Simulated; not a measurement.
# SiO2 (Cristobalite) (P4_12_12): band structure with RPBE

Aim: the band structure of SiO2 (Cristobalite) with RPBE.

All numbers are computed with an electronic-structure code; they aren't measurements. Logs are shortened: lines on timing, memory, paths and dates and some standing lists are left out, and cuts for length are marked.

## 1. The structure

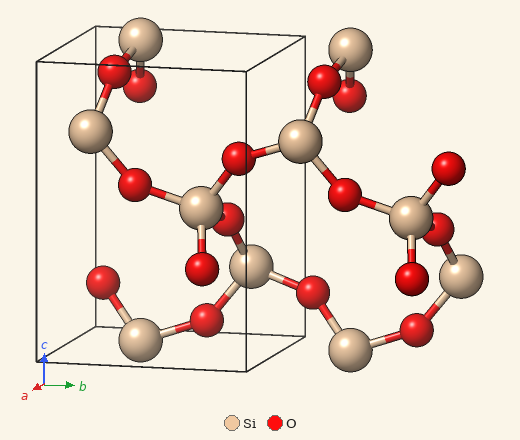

The structure, seen slightly off an axis (silicon light orange, oxygen red).

## 2. Band structure, RPBE

The input, input.yaml:

```yaml
crystal:
  lattice:
    - [4.982, 0.0, 0.0]
    - [0.0, 4.982, 0.0]
    - [0.0, 0.0, 6.963]
  atoms:
    - { symbol: Si, position: [0.79897, 0.20103, 0.75] }
    - { symbol: Si, position: [0.70103, 0.70103, 0.5] }
    - { symbol: Si, position: [0.20103, 0.79897, 0.25] }
    - { symbol: Si, position: [0.29897, 0.29897, 0.0] }
    - { symbol: O, position: [0.10347, 0.23989, 0.82187] }
    - { symbol: O, position: [0.26011, 0.60347, 0.07187] }
    - { symbol: O, position: [0.89653, 0.76011, 0.32187] }
    - { symbol: O, position: [0.73989, 0.39653, 0.57187] }
    - { symbol: O, position: [0.60347, 0.26011, 0.92813] }
    - { symbol: O, position: [0.76011, 0.89653, 0.67813] }
    - { symbol: O, position: [0.39653, 0.73989, 0.42813] }
    - { symbol: O, position: [0.23989, 0.10347, 0.17813] }
hamiltonian:
  xc: rpbe
  pseudopotentials: { kind: paw }
kpoints:
  mp_grid: { grid: [6, 6, 4] }
  band_path:
    path:
      - [[0.0, 0.0, 0.0], [0.0, 0.5, 0.0], [0.5, 0.5, 0.0], [0.0, 0.0, 0.0], [0.0, 0.0, 0.5], [0.0, 0.5, 0.5], [0.5, 0.5, 0.5], [0.0, 0.0, 0.5]]
      - [[0.0, 0.5, 0.0], [0.0, 0.5, 0.5]]
      - [[0.5, 0.5, 0.0], [0.5, 0.5, 0.5]]
    npoints: 10
scf:
  occupations: { method: fermi_dirac, width: 0.05 }
  n_extra_bands: 30
output:
  forces: true
  stress: true
  eigenvalues: true
  fatbands: false
```

Potentials or basis: built-in PAW.

Started as:

```
$ dft run input.yaml --threads 4 --pin off --max-ram 11264MiB --backend cpu --events-out ev --progress --plain --runs-dir out
```

The log of the run:

```text
Warning: RAYON_NUM_THREADS=4 ignored (pool sized by the plan → 4); use --threads N
scf.n_extra_bands = 30 over 32 filled bands (N_el = 64.0): the run solves 62 bands
Engine: dft, x86_64-unknown-linux-gnu
Pseudopotentials: kind: paw
Pseudopotential: Si, paw, valence charge 4, recommended cutoff 420 eV (normal), Si.paw
Pseudopotential: O, paw, valence charge 6, recommended cutoff 420 eV (normal), O.paw
Functional definition: RPBE
  parameter kappa = 0.804
  parameter beta = 0.06672455060314922
  exchange = rpbe_x(kappa = kappa, mu = beta*pi^2/3)
  correlation = pbe_c(beta = beta)
Crystal: 12 atoms, lattice volume = 172.824 Å³
Basis set: ecut = 420 eV, 3387 PW (Γ), exchange–correlation on 72×72×96 points (8 copies of the dense FFT grid, shifted against one another)
Bands: 62, of which v1, the nominal top of the filled ones, is band 32 counted from 1 (31 counted from 0)
Symmetry: 8 space group operations
Space group: P41212 (ITA 92), of the structure as read, at distance tolerance 5.6e-5 Å
k-points: 30 of 144 (time reversal used)
Non-local potential: Si, projectors of the file, l = 0: 2, l = 1: 2, l = 2: 2
Non-local potential: O, projectors of the file, l = 0: 2, l = 1: 2, l = 2: 1
PAW form: soft (Blöchl's): semilocal exchange-correlation on the pseudo side does not see the compensation charge
PAW frozen core: Si, regenerated for the run's functional, and the local potential with it (the file was generated under x = pbe(κ = 0.804, μ = 0.2195149727645171), c = pbe(β = 0.06672455060314922))
PAW frozen core: O, regenerated for the run's functional, and the local potential with it (the file was generated under x = pbe(κ = 0.804, μ = 0.2195149727645171), c = pbe(β = 0.06672455060314922))
PAW one-centre angular grid: Si, 110 points (default); XC on 64 Gauss nodes
PAW one-centre angular grid: O, 110 points (default); XC on 64 Gauss nodes
Initial density: superposition of atomic densities (neutral atoms: chi_scale 0, normalization atom), corrected by the library's trained network
Initial wavefunctions: pseudopotential atomic-orbital guess
Functional: x = rpbe, c = pbe(β = 0.06672455060314922)
SCF iter   1: F=—  HF=-7122.668325 eV  |F-HF|=—  |Δ(HF+E_count)|=         —  Δρ=3.12e-3  dr2=1.43e-2  ethr=1.77e-3  ⟨swp⟩=6.1  Hψ=9421  notcnv=0  defer=423
preconditioner: auto → Resta (q_TF=auto, 2.312 Å⁻¹)  ε∞=2.3  [insulator: Δε(μ)=6.001 eV  Ē_g=19.960 eV  σ=0.050 eV  W_gap=1.00  n_scr=36 (ndim 8)  ℏωp=22.6 eV  f_vac=0.232  D(μ)=0.00/eV (n_scr^D=0)  ε∞_Penn≈2.3]
SCF iter   2: F=—  HF=-7122.670116 eV  |F-HF|=—  |Δ(HF+E_count)|=   1.79e-3  Δρ=1.63e-3  dr2=1.90e-3  ethr=2.24e-5  ⟨swp⟩=2.1  Hψ=3019  notcnv=0  defer=671
SCF iter   3: F=—  HF=-7122.671103 eV  |F-HF|=—  |Δ(HF+E_count)|=   9.87e-4  Δρ=5.48e-4  dr2=4.20e-4  ethr=2.97e-6  ⟨swp⟩=2.0  Hψ=1740  notcnv=0  defer=671
SCF iter   4: F=—  HF=-7122.671221 eV  |F-HF|=—  |Δ(HF+E_count)|=   1.18e-4  Δρ=7.11e-5  dr2=7.55e-6  ethr=6.56e-7  ⟨swp⟩=2.2  Hψ=1895  notcnv=0  defer=671
SCF iter   5: F=—  HF=-7122.671911 eV  |F-HF|=—  |Δ(HF+E_count)|=   6.90e-4  Δρ=1.78e-5  dr2=3.91e-7  ethr=1.18e-8  ⟨swp⟩=2.0  Hψ=2096  notcnv=0  defer=671
SCF iter   6: F=-7122.671911 eV  HF=-7122.671911 eV  |F-HF|=6.70e-9  |Δ(HF+E_count)|=   1.61e-7  Δρ=3.83e-6  dr2=9.28e-9  ethr=1.56e-10  ⟨swp⟩=14.8  Hψ=12472  notcnv=0
SCF 1 converged in 6 iterations: F = -7122.671911 eV  dr2 = 9.28e-9
NSCF: frozen V_eff on 93 k-points
SCF converged after 6 iterations
Free energy (F): -7122.671911 eV
Harris-Foulkes:  -7122.671911 eV  (|F-HF|=6.70e-9)
Internal energy: -7122.671911 eV  (E = F + TS)
E sigma→0 (E₀):  -7122.671911 eV
Fermi energy:    4.510364 eV
--- Per-component energies (eV) ---
  E_band       = -349.387089
  E_kinetic    = 1619.284373
  E_local      = -4547.238640  (includes V_loc(G=0)·N_el)
  E_nonlocal   = 472.968140
  E_hartree    = 1679.798778
  E_xc         = -823.032833
  E_vxc        = -952.341071  (∫ρ·V_xc dr)
  E_paw        = -3348.379871  (= ΣΔE_a)
  E_vpaw       = -301.678329  (= ΣTr[D̂ρ^β])
  E_aug_tail   = 0.020697  (compensation charges beyond the density's cutoff)
  E_ewald      = -2175.829413
  E_core_change = -0.263143  (= ΣΔE_core)
  E_smearing   = -0.000000  (= −TS)
  E_closure    = 0.000000  (closes the sum)
  Σ components = -7122.671911   (vs F -7122.671911, Δ=0.00e0)
--- Forces (eV/Å), atoms counted from 1 ---
  atom   1  Si     0.09858483    -0.09858483    -0.00000000
  atom   2  Si    -0.09858483    -0.09858483     0.00000000
  atom   3  Si    -0.09858483     0.09858483     0.00000000
  atom   4  Si     0.09858483     0.09858483     0.00000000
  atom   5  O      0.17257312    -0.09377277    -0.50853836
  atom   6  O      0.09377277     0.17257312    -0.50853836
  atom   7  O     -0.17257312     0.09377277    -0.50853836
  atom   8  O     -0.09377277    -0.17257312    -0.50853836
  atom   9  O      0.17257312     0.09377277     0.50853836
  atom  10  O      0.09377277    -0.17257312     0.50853836
  atom  11  O     -0.17257312    -0.09377277     0.50853836
  atom  12  O     -0.09377277     0.17257312     0.50853836
  max |Σ_I F_I| component: 2.22e-16 eV/Å
--- Stress (GPa, compression-positive) ---
        8.902783       0.000000      -0.000000
        0.000000       8.902783      -0.000000
       -0.000000      -0.000000       9.548967
  P = ⅓ Tr σ = 9.1182 GPa (91.182 kbar)
--- Band table (eV; the first three rows and the last of 30) ---
  k-point 0: bands = ["-18.0637", "-17.1668", "-17.1668", "-16.0079", "-15.9564", "-15.9527", "-15.9407", "-15.9407", "-8.0125", "-5.8999", "-5.8999", "-4.2975", "-4.1759", "-4.1759", "-3.6876", "-3.5221", "-1.4646", "-1.4402", "-1.4402", "-0.8895", "-0.8124", "-0.5384", "-0.3198", "-0.2755", "-0.2755", "0.1858", "0.1858", "0.2957", "0.8353", "1.2179", "1.2179", "1.4901", "7.4557", "10.5350", "10.5350", "10.9512", "10.9512", "11.3752", "11.6575", "12.8701", "12.8701", "12.8772", "13.0895", "13.1880", "13.5538", "14.0098", "14.0098", "14.4691", "14.4691", "14.8642", "15.2216", "15.6026", "16.2672", "16.2672", "16.3636", "17.3502", "17.6310", "18.0992", "18.6247", "18.8067", "18.8067", "19.3476"]
  k-point 1: bands = ["-18.0010", "-17.5307", "-16.7672", "-16.1121", "-15.9546", "-15.9504", "-15.9444", "-15.9411", "-7.8365", "-6.6629", "-5.1991", "-4.3897", "-4.1482", "-4.0681", "-3.7899", "-3.6254", "-1.4157", "-1.4091", "-1.3164", "-0.8356", "-0.7428", "-0.5145", "-0.4721", "-0.3576", "-0.3144", "-0.1937", "0.4228", "0.6298", "0.8806", "1.0293", "1.1863", "1.3766", "7.7982", "9.7940", "10.7344", "11.0588", "11.3910", "11.4243", "11.5014", "12.5338", "12.6241", "12.8716", "13.0401", "13.1923", "13.7204", "13.8751", "14.2197", "14.4066", "14.5458", "14.9122", "15.2080", "15.5504", "15.8789", "16.8337", "16.8392", "17.0472", "17.9260", "18.0872", "18.3713", "18.6866", "18.8416", "19.2773"]
  k-point 2: bands = ["-17.8180", "-17.8180", "-16.3904", "-16.3904", "-15.9500", "-15.9500", "-15.9453", "-15.9453", "-7.3515", "-7.3515", "-4.6811", "-4.6811", "-3.9942", "-3.9942", "-3.8557", "-3.8557", "-1.3675", "-1.3675", "-1.0175", "-1.0175", "-0.5864", "-0.5864", "-0.4264", "-0.4264", "-0.4240", "-0.4240", "0.7070", "0.7070", "0.9814", "0.9814", "1.0999", "1.0999", "8.6849", "8.6849", "11.1679", "11.1679", "11.3441", "11.3441", "12.0850", "12.0850", "12.2981", "12.2981", "13.2948", "13.2948", "13.8097", "13.8097", "14.0368", "14.0368", "15.1794", "15.1794", "15.5056", "15.5056", "15.9335", "15.9335", "17.2708", "17.2708", "18.1866", "18.1866", "18.2211", "18.2211", "19.2607", "19.2607"]
  k-point 29: bands = ["-17.1297", "-17.1297", "-17.1297", "-17.1297", "-16.0173", "-16.0173", "-16.0173", "-16.0173", "-5.9181", "-5.9181", "-5.9181", "-5.9181", "-3.5704", "-3.5704", "-3.5704", "-3.5704", "-1.4765", "-1.4765", "-1.4765", "-1.4765", "-0.7430", "-0.7430", "-0.7430", "-0.7430", "0.1451", "0.1451", "0.1451", "0.1451", "0.8588", "0.8588", "0.8588", "0.8588", "10.9736", "10.9736", "10.9736", "10.9736", "11.5690", "11.5690", "11.5690", "11.5690", "12.1307", "12.1307", "12.1307", "12.1307", "14.6299", "14.6299", "14.6299", "14.6299", "14.9021", "14.9021", "14.9021", "14.9021", "16.7029", "16.7029", "16.7029", "16.7029", "18.2041", "18.2041", "18.2041", "18.2041", "19.7752", "19.7752"]
```

bands.tsv:

```text
[... 115 lines left out ...]
```

Run time: 22 s. Hardware: 4 threads of Intel Xeon Platinum 8259CL at 2.50GHz (Skylake/Cascade Lake), shared host; peak memory 0.89 GiB.

What came out:

| Property | Result |
| --- | --- |
| Free energy | -7122.6719 eV |
| Pressure | 9.1 GPa |
| Largest force | 0.545 eV/Å |
| Band gap on the k mesh | 5.97 eV, direct |
| Band gap along the path | 5.97 eV, direct |

Forces on the atoms (eV/Å):
```
Si   0.099 -0.099  0.000
Si  -0.099 -0.099  0.000
Si  -0.099  0.099  0.000
Si   0.099  0.099  0.000
O    0.173 -0.094 -0.509
O    0.094  0.173 -0.509
O   -0.173  0.094 -0.509
O   -0.094 -0.173 -0.509
O    0.173  0.094  0.509
O    0.094 -0.173  0.509
O   -0.173 -0.094  0.509
O   -0.094  0.173  0.509
```

Levels at the corners of the path, in eV from the valence-band top:
```tsv
point	band 28	band 29	band 30	band 31	band 32	band 33	band 34	band 35	band 36	band 37
Γ	-1.19	-0.65	-0.27	-0.27	0.00	5.97	9.04	9.04	9.46	9.46
X	-1.01	-0.64	-0.64	-0.47	-0.47	8.00	8.00	9.52	9.52	10.01
M	-1.33	-0.59	-0.59	-0.55	-0.55	8.97	8.97	9.08	9.08	10.12
Γ	-1.19	-0.65	-0.27	-0.27	0.00	5.97	9.04	9.04	9.46	9.46
Z	-0.78	-0.51	-0.51	-0.39	-0.39	7.19	7.19	9.68	9.68	9.85
R	-0.98	-0.93	-0.93	-0.17	-0.17	8.30	8.30	9.20	9.20	9.55
A	-1.34	-0.63	-0.63	-0.63	-0.63	9.48	9.48	9.48	9.48	10.08
Z	-0.78	-0.51	-0.51	-0.39	-0.39	7.19	7.19	9.68	9.68	9.85
X	-1.01	-0.64	-0.64	-0.47	-0.47	8.00	8.00	9.52	9.52	10.01
R	-0.98	-0.93	-0.93	-0.17	-0.17	8.30	8.30	9.20	9.20	9.55
M	-1.33	-0.59	-0.59	-0.55	-0.55	8.97	8.97	9.08	9.08	10.12
A	-1.34	-0.63	-0.63	-0.63	-0.63	9.48	9.48	9.48	9.48	10.08
```

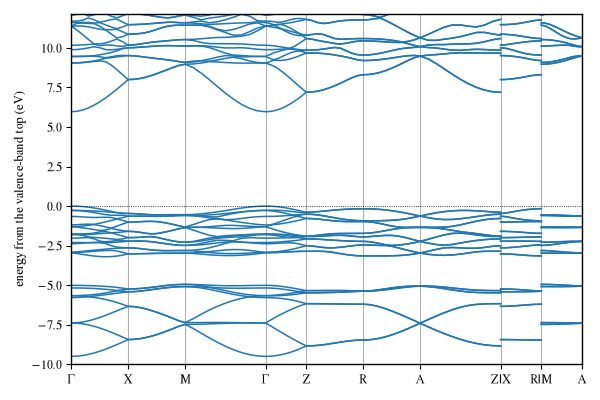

Bands along the path. Deeper bands lie below the picture.

Caveat: the pressure holds a Pulay correction of +0.5 GPa for the finite cutoff; the cell was measured hot, at 340 K; the PAW data sets come from PBE, with cores solved anew for the run's functional, which leaves a small shift of forces and pressure.
